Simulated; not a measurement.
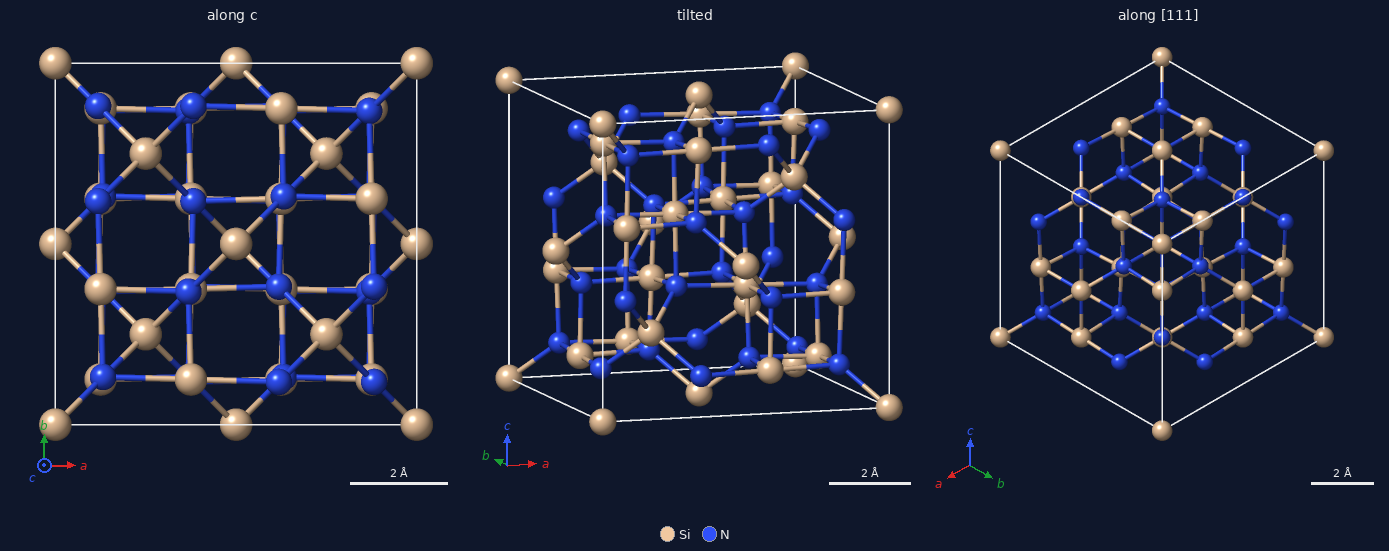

An orthographic ball-and-stick view of the structure, along the c axis, slightly off an axis and along [111]. The conventional unit cell is outlined; an atom on or near a face, edge or corner is repeated at each equivalent position.

Size of the cell: a = 7.464 Å, b = 7.464 Å, c = 7.464 Å, α = 90.00°, β = 90.00°, γ = 90.00°.

Treated as bonds: N–Si up to 2.11 Å (cut-off distances).

The composition is Si₃N₄.

Question: Identify the Bravais lattice.

Answer: Face-centred cubic.

Question: What lies around N?

Answer: Each N has four Si at about 1.7 to 1.8 Å.

Question: What kind of network do the bonds form?

Answer: The bonds build a three-dimensional framework.

Origin of the cell: a structure listed in the Materials Project. The cell was then strained or its atoms displaced on purpose. The atoms were relaxed in a fixed cell with DFT PBE, scalar-relativistic, plane waves, PAW.

At this level of theory the run's own cell isn't at rest (compressed, at 49 GPa), so its distances can differ from those at equilibrium, the more so the softer the solid.

Cost: the PBE relaxation behind this (14 atoms in its input) took 12 s of wall time on 4 threads of Intel Xeon at 2.5 GHz (Skylake/Cascade Lake), with a peak memory of 0.5 GiB. The host was shared, so the time is rough. The program was a development build.
